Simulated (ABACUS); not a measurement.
# Al (P-1) in ABACUS: further runs

Runs on Al. Level: PBEsol. Tasks: equation of state.

Program: ABACUS 3.10.1. These are calculated values, not measurements. Logs are shortened: lines on timing, memory, paths and dates and some standing lists are left out, and cuts for length are marked.

## 1. The structure

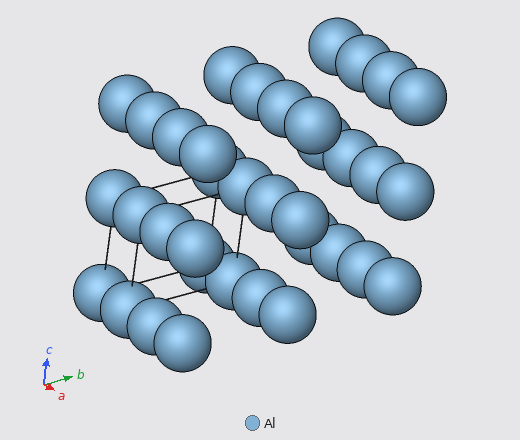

The structure, seen slightly off an axis (aluminium light blue).

## 2. Equation of state, PBEsol, 15.57 Å³/atom (volume scaled by 0.94)

INPUT

```
INPUT_PARAMETERS
suffix              Al
calculation         scf
basis_type          lcao
pseudo_dir          ./
orbital_dir         ./
symmetry            1
dft_functional      pbesol
ecutwfc             100
pseudo_rcut         7
nspin               1
nbands              6
ks_solver           genelpa
smearing_method     fd
smearing_sigma      0.00367493
scf_thr             1e-07
scf_nmax            100
mixing_type         broyden
mixing_beta         0.7
cal_force           1
cal_stress          1
out_mul             1
```

STRU

```
ATOMIC_SPECIES
Al 26.9815 Al.upf

NUMERICAL_ORBITAL
Al_confined-atom_8au_2s2p1d.orb

LATTICE_CONSTANT
1.8897261246

LATTICE_VECTORS
-0.0200376396 1.9304253325 2.0021102586
1.9617748896 0.0097628196 1.9723097994
2.0172562664 1.9561062403 -0.0457185474

ATOMIC_POSITIONS
Direct

Al
0.0
1
0.0000000000 0.0000000000 0.0000000000 1 1 1
```

KPT

```
K_POINTS
0
Gamma
8 8 8 0 0 0
```

Potentials or basis: PseudoDojo NC SR 0.4.1 PBE standard, DZP LCAO (the cutoffs set its grid).

On the command line:

```sh
$ OMP_NUM_THREADS=1 mpirun -np 4 abacus > log
```

running log:

```text
ABACUS v3.10.1

               Atomic-orbital Based Ab-initio Computation at UStc

 ------------------------------------------------------------------------------------

 READING GENERAL INFORMATION
                           global_out_dir = OUT.Al/
                           global_in_card = INPUT
                               pseudo_dir = ./
                              orbital_dir = ./
                                    DSIZE = 4
                                    GSIZE = 1

 READING UNITCELL INFORMATION
                                    ntype = 1
                  lattice constant (Bohr) = 1.88973
              lattice constant (Angstrom) = 1

 READING ATOM TYPE 1
                               atom label = Al
                      L=0, number of zeta = 2
                      L=1, number of zeta = 2
                      L=2, number of zeta = 1
             number of atom for this type = 1

                        TOTAL ATOM NUMBER = 1
DIRECT COORDINATES
    atom                   x                   y                   z     mag                  vx                  vy                  vz
taud_Al1            0.0000000000        0.0000000000        0.0000000000  0.0000        0.0000000000        0.0000000000        0.0000000000

                          Volume (Bohr^3) = 105.102
                             Volume (A^3) = 15.5745

 Lattice vectors: (Cartesian coordinate: in unit of a_0)
           -0.0200376            +1.93043            +2.00211
             +1.96177         +0.00976282            +1.97231
             +2.01726            +1.95611          -0.0457185
 Reciprocal vectors: (Cartesian coordinate: in unit of 2 pi/a_0)
            -0.247744           +0.261218           +0.245128
            +0.257125           -0.259261           +0.252551
            +0.243209           +0.254725            -0.24317
 The esolver type has been set to : ksdft_lcao

                PAO radial cut off (Bohr) = 7

 Read in pseudopotential file is Al.upf
                     pseudopotential type = NC
          exchange-correlation functional = PBE
                 nonlocal core correction = 1
                        valence electrons = 3
                                     lmax = 2
                           number of zeta = 2
                     number of projectors = 6
                           L of projector = 0
                           L of projector = 0
                           L of projector = 1
                           L of projector = 1
                           L of projector = 2
                           L of projector = 2
 XC functional updated to : pbesol
          exchange-correlation functional = PBESOL
     initial pseudo atomic orbital number = 4

 SETUP THE ELECTRONS NUMBER
            electron number of element Al = 3
      total electron number of element Al = 3
            AUTOSET number of electrons:  = 3
                           occupied bands = 2
                                   NLOCAL = 13
                                   NBANDS = 6
                                   NBANDS = 6
                                   NLOCAL = 13

 SETUP THE PLANE WAVE BASIS
 energy cutoff for charge/potential (unit:Ry) = 400
            fft grid for charge/potential = [ 36, 36, 36 ]
                        fft grid division = [ 3, 3, 3 ]
        big fft grid for charge/potential = [ 12, 12, 12 ]
                                     nbxx = 432
                                     nrxx = 11664

 SETUP PLANE WAVES FOR CHARGE/POTENTIAL
                    number of plane waves = 14197
                         number of sticks = 753

 PARALLEL PW FOR CHARGE/POTENTIAL
     PROC   COLUMNS(POT)             PW
        1            188           3549
        2            188           3549
        3            188           3550
        4            189           3549
 --------------- sum -------------------
        4            753          14197
                            number of |g| = 3187
                                  max |g| = 36.1811
                                  min |g| = 0

----------- Double Check Mixing Parameters Begin ------------
mixing_type: broyden
mixing_beta: 0.7
mixing_gg0: 1
mixing_gg0_min: 0.1
mixing_ndim: 8
----------- Double Check Mixing Parameters End ------------

 LATTICE VECTORS: (CARTESIAN COORDINATE: IN UNIT OF A0)
           -0.0200376            +1.93043            +2.00211
             +1.96177         +0.00976282            +1.97231
             +2.01726            +1.95611          -0.0457185
                       right hand lattice = 1
                                   NORM_A = 2.78126
                                   NORM_B = 2.78185
                                   NORM_C = 2.8103
                           ALPHA (DEGREE) = 60.1909
                           BETA  (DEGREE) = 62.2098
                           GAMMA (DEGREE) = 59.4873

 The lattice vectors have been changed (STRU_SIMPLE.cif)

(for optimal symmetric configuration:)
                             BRAVAIS TYPE = 14
                     BRAVAIS LATTICE NAME = 14. Triclinic cell
                                    ibrav = 14
                                    IBRAV = 14
                                  BRAVAIS = TRICLINIC CELL
                       LATTICE CONSTANT A = 4.79341
                                B/A RATIO = 0.992152
                                C/A RATIO = 1.54541
                               COS(ALPHA) = 0.00352364
                                COS(BETA) = 0.557782
                               COS(GAMMA) = 0.826807
Original cell was already a primitive cell.
                        ROTATION MATRICES = 2
              PURE POINT GROUP OPERATIONS = 2
                   SPACE GROUP OPERATIONS = 2
                                       C2 = 0
                                       C3 = 0
                                       C4 = 0
                                       C6 = 0
                                       S1 = 0
                                       S3 = 0
                                       S4 = 0
                                       S6 = 0
                              POINT GROUP = S_2
                                       C2 = 0
                                       C3 = 0
                                       C4 = 0
                                       C6 = 0
                                       S1 = 0
                                       S3 = 0
                                       S4 = 0
                                       S6 = 0
               POINT GROUP IN SPACE GROUP = S_2

 SETUP K-POINTS
                                    nspin = 1
                   Input type of k points = Monkhorst-Pack(Gamma)
                                   nkstot = 512
                       right hand lattice = 1
(for reciprocal lattice: )
                             BRAVAIS TYPE = 14
                     BRAVAIS LATTICE NAME = 14. Triclinic cell
                                    ibrav = 14
                       right hand lattice = 1
(for k-lattice: )
                             BRAVAIS TYPE = 14
                     BRAVAIS LATTICE NAME = 14. Triclinic cell
                                    ibrav = 14
                       right hand lattice = 1
                        ROTATION MATRICES = 2
                               nkstot_ibz = 260
K-POINTS REDUCTION ACCORDING TO SYMMETRY
     IBZ    DIRECT_X    DIRECT_Y    DIRECT_Z  WEIGHT  ibz2bz
       1  0.00000000  0.00000000  0.00000000  0.0020       0
       2  0.12500000  0.00000000  0.00000000  0.0039       1
       3  0.25000000  0.00000000  0.00000000  0.0039       2
       4  0.37500000  0.00000000  0.00000000  0.0039       3
       5  0.50000000  0.00000000  0.00000000  0.0020       4
       6  0.00000000  0.12500000  0.00000000  0.0039       8
[... 22 lines left out ...]
      29 -0.12500000  0.37500000  0.00000000  0.0039      31
      30  0.00000000  0.50000000  0.00000000  0.0020      32
[... 230 further k points ...]

                               nkstot now = 260
[... K-POINTS DIRECT COORDINATES: 260 rows ...]

           k-point number in this process = 260
       minimum distributed K point number = 260
[... stars of the k points ...]

[... K-POINTS CARTESIAN COORDINATES: 260 rows ...]

[... K-POINTS DIRECT COORDINATES: 260 rows ...]

 SETUP PLANE WAVES FOR WAVE FUNCTIONS
     energy cutoff for wavefunc (unit:Ry) = 100
              fft grid for wave functions = [ 36, 36, 36 ]
                    number of plane waves = 2459
                         number of sticks = 241

 PARALLEL PW FOR WAVE FUNCTIONS
     PROC   COLUMNS(POT)             PW
        1             60            615
        2             61            615
        3             60            615
        4             60            614
 --------------- sum -------------------
        4            241           2459

 SET NONLOCAL PSEUDOPOTENTIAL PROJECTORS
 max number of nonlocal projetors among all species is 6

 -------------------------------------------
 SELF-CONSISTENT
 -------------------------------------------

 SETUP SEARCHING RADIUS FOR PROGRAM TO SEARCH ADJACENT ATOMS
                  longest orb rcut (Bohr) = 8
   longest nonlocal projector rcut (Bohr) = 1.78
                     search radius (Bohr) = 19.6
              searching radius is (Bohr)) = 19.6
         searching radius unit is (Bohr)) = 1.89
                         PeriodicBoundary = 1
                        Radius(unit:lat0) = 10.4
                                   glayer = [ 6, 6, 6 ]
                             glayer_minus = [ 5, 5, 5 ]

Find the coordinate range of the input atom(unit:lat0).
                                  min_tau = [ -20, -19.5, -20.1 ]
                                  max_tau = [ 20, 19.5, 20.1 ]
                                BoxNumber = [ 11, 11, 11 ]

 SETUP EXTENDED REAL SPACE GRID FOR GRID INTEGRATION
                          real space grid = [ 36, 36, 36 ]
                 big cell numbers in grid = [ 12, 12, 12 ]
             meshcell numbers in big cell = [ 3, 3, 3 ]
                        extended fft grid = [ 23, 23, 22 ]
                dimension of extened grid = [ 59, 59, 57 ]
                            UnitCellTotal = 125
              Atom number in sub-FFT-grid = 1
    Local orbitals number in sub-FFT-grid = 13
                                ParaV.nnr = 12201
                                 init_chg = atomic

 LCAO ALGORITHM --------------- ION=   1  ELEC=   1--------------------------------

 Density error is 0.100660671655
----------------------------------------------------------
     Energy           Rydberg                 eV
----------------------------------------------------------
 E_KohnSham     -4.6253734288        -62.9314340092
 E_Harris       -4.6048303923        -62.6519316585
 E_Fermi        0.6231312413         8.4781354836
----------------------------------------------------------
[... 56 lines left out ...]
 LCAO ALGORITHM --------------- ION=   1  ELEC=   7--------------------------------

 Density error is 1.19063905461e-08
----------------------------------------------------------
     Energy           Rydberg                 eV
----------------------------------------------------------
 E_KohnSham     -4.6251489872        -62.9283803252
 E_KS(sigma->0) -4.6250556021        -62.9271097555
 E_Harris       -4.6251489856        -62.9283803025
 E_band         0.8699742643         11.8366071080
 E_one_elec     3.0674097280         41.7342504015
 E_Hartree      0.0081793926         0.1112863457
 E_xc           -2.1933842601        -29.8425238405
 E_Ewald        -5.5071670775        -74.9288520924
 E_entropy(-TS) -0.0001867702        -0.0025411395
 E_descf        0.0000000000         0.0000000000
 E_exx          0.0000000000         0.0000000000
 E_Fermi        0.6219954413         8.4626821316
----------------------------------------------------------

 charge density convergence is achieved
 final etot is -62.928380325 eV
 EFERMI = 8.4626821316 eV

 STATE ENERGY(eV) AND OCCUPATIONS    NSPIN == 1
 1/260 kpoint (Cartesian) = 0.0000 0.0000 0.0000 (449 pws)
       1       -2.98511     0.00390625
       2        20.7174        0.00000
       3        21.7545        0.00000
       4        22.0616        0.00000
       5        22.7767        0.00000
       6        23.6468        0.00000

 2/260 kpoint (Cartesian) = -0.030968 0.032652 0.030641 (452 pws)
       1       -2.57704     0.00781250
       2        17.1485    2.80858e-78
       3        20.3721        0.00000
       4        21.1227        0.00000
       5        24.1852        0.00000
       6        25.1913        0.00000
[... 25 lines left out ...]
 6/260 kpoint (Cartesian) = 0.032141 -0.032408 0.031569 (449 pws)
       1       -2.56093     0.00781250
       2        17.8833    1.16466e-84
       3        19.8326        0.00000
       4        20.8358        0.00000
       5        24.2743        0.00000
       6        24.9749        0.00000

[... levels at 254 further k points ...]

 correction force for each atom along direction 1 is 2.80833e-16
 correction force for each atom along direction 2 is 3.42495e-15
 correction force for each atom along direction 3 is 5.77049e-16
------------------------------------------------------------------------------------------
 TOTAL-FORCE (eV/Angstrom)
------------------------------------------------------------------------------------------
                       Al1         0.0000000000         0.0000000000         0.0000000000
------------------------------------------------------------------------------------------

----------------------------------------------------------------
 TOTAL-STRESS (KBAR)
----------------------------------------------------------------
        43.5709490839       -12.3060132114         6.0163481791
       -12.3060132114        72.9535441247        -1.6623682344
         6.0163481791        -1.6623682344        31.8913843596
----------------------------------------------------------------
 TOTAL-PRESSURE: 49.471959 KBAR

 --------------------------------------------
 !FINAL_ETOT_IS -62.9283803252197771 eV
 --------------------------------------------
```

Wall time 6.2 s (4 MPI ranks of Intel Xeon Platinum 8375C at 2.90GHz (Ice Lake), shared host); peak memory 0.36 GiB.

Results:

```yaml
Free_energy: -62.9284 eV
Pressure: 4.9 GPa
Band_gap_on_the_k_mesh: none (metal or under the smearing width)
```

Caveat: the atomic orbitals were generated for these runs and aren't a published set; the potentials were made for another functional, which shifts forces and pressure; the basis of atomic orbitals isn't converged, which shifts pressures, moduli and gaps.

## 3. Equation of state, PBEsol, 16.24 Å³/atom (volume scaled by 0.98)

INPUT is that of step 2.

STRU

```
ATOMIC_SPECIES
Al 26.9815 Al.upf

NUMERICAL_ORBITAL
Al_confined-atom_8au_2s2p1d.orb

LATTICE_CONSTANT
1.8897261246

LATTICE_VECTORS
-0.0203179226 1.9574277854 2.0301154278
1.9892158546 0.0098993803 1.9998981249
2.0454732952 1.9834679132 -0.0463580504

ATOMIC_POSITIONS
Direct

Al
0.0
1
0.0000000000 0.0000000000 0.0000000000 1 1 1
```

KPT is that of step 2.

Potentials or basis: PseudoDojo NC SR 0.4.1 PBE standard, DZP LCAO (the cutoffs set its grid).

On the command line:

```sh
$ OMP_NUM_THREADS=1 mpirun -np 4 abacus > log
```

Run time: 6.1 s. Hardware: 4 MPI ranks of Intel Xeon Platinum 8375C at 2.90GHz (Ice Lake), shared host; peak memory 0.36 GiB.

The run converged. Its results:

- Free energy: -62.9401 eV
- Pressure: 0.9 GPa
- Band gap on the k mesh: none (metal or under the smearing width)

Caveat: the atomic orbitals were generated for these runs and aren't a published set; the potentials were made for another functional, which shifts forces and pressure; the basis of atomic orbitals isn't converged, which shifts pressures, moduli and gaps.

## 4. Equation of state, PBEsol, 16.90 Å³/atom (volume scaled by 1.02)

INPUT is that of step 3.

STRU

```
ATOMIC_SPECIES
Al 26.9815 Al.upf

NUMERICAL_ORBITAL
Al_confined-atom_8au_2s2p1d.orb

LATTICE_CONSTANT
1.8897261246

LATTICE_VECTORS
-0.0205906789 1.9837051194 2.0573685513
2.0159199251 0.0100322737 2.0267455987
2.0729325892 2.0100948209 -0.0469803804

ATOMIC_POSITIONS
Direct

Al
0.0
1
0.0000000000 0.0000000000 0.0000000000 1 1 1
```

KPT is that of step 3.

On the command line:

```sh
$ OMP_NUM_THREADS=1 mpirun -np 4 abacus > log
```

It took 6 s on 4 MPI ranks of Intel Xeon Platinum 8375C at 2.90GHz (Ice Lake), shared host; peak memory 0.36 GiB.

It converged, with:

```yaml
Free_energy: -62.9368 eV
Pressure: -2.4 GPa
Band_gap_on_the_k_mesh: none (metal or under the smearing width)
```

Caveat: the atomic orbitals were generated for these runs and aren't a published set; the potentials were made for another functional, which shifts forces and pressure; the basis of atomic orbitals isn't converged, which shifts pressures, moduli and gaps.

## 5. Equation of state, PBEsol, 17.56 Å³/atom (volume scaled by 1.06)

INPUT is that of step 4.

STRU

```
ATOMIC_SPECIES
Al 26.9815 Al.upf

NUMERICAL_ORBITAL
Al_confined-atom_8au_2s2p1d.orb

LATTICE_CONSTANT
1.8897261246

LATTICE_VECTORS
-0.0208563944 2.0093041379 2.0839181706
2.0419346643 0.0101617367 2.0529000395
2.0996830570 2.0360343893 -0.0475866457

ATOMIC_POSITIONS
Direct

Al
0.0
1
0.0000000000 0.0000000000 0.0000000000 1 1 1
```

KPT is that of step 4.

On the command line:

```sh
$ OMP_NUM_THREADS=1 mpirun -np 4 abacus > log
```

Wall time 6.5 s (4 MPI ranks of Intel Xeon Platinum 8375C at 2.90GHz (Ice Lake), shared host); peak memory 0.36 GiB.

The run converged. Its results:

```
Free energy            : -62.9214 eV
Pressure               : -5.0 GPa
Band gap on the k mesh : none (metal or under the smearing width)
```

Caveat: the atomic orbitals were generated for these runs and aren't a published set; the potentials were made for another functional, which shifts forces and pressure; the basis of atomic orbitals isn't converged, which shifts pressures, moduli and gaps.

## 6. Equation of state, PBEsol

Potentials or basis: PseudoDojo NC SR 0.4.1 PBE standard, DZP LCAO (the cutoffs set its grid).

This step only gathers the single runs of the series.

Results:

* Equilibrium volume: 16.40 Å³/atom
* Bulk modulus at fixed shape and positions: 85 GPa
* Pressure derivative of the bulk modulus: 4.5 (rough: it moves with the points fitted)

Energy against volume, from the lowest point:
| volume (Å³/atom) | energy (meV/atom) |
| --- | --- |
| 15.574 | 11.75 |
| 16.237 | 0.00 |
| 16.900 | 3.33 |
| 17.563 | 18.73 |

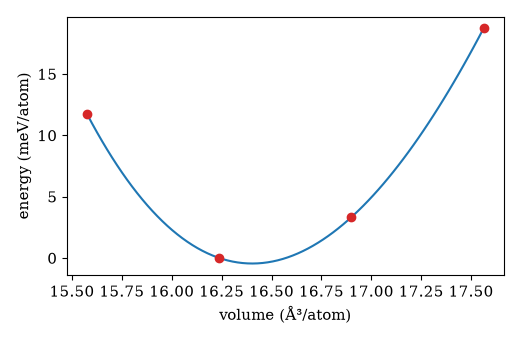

The points and the Birch-Murnaghan fit.

Caveat: the atomic orbitals were generated for these runs and aren't a published set; the cell was scaled at fixed shape and fractional positions, which overstates the stiffness of a crystal with free parameters, most of all of layers and chains; the potentials were made for another functional, which shifts forces and pressure; the basis of atomic orbitals isn't converged, which shifts pressures, moduli and gaps.
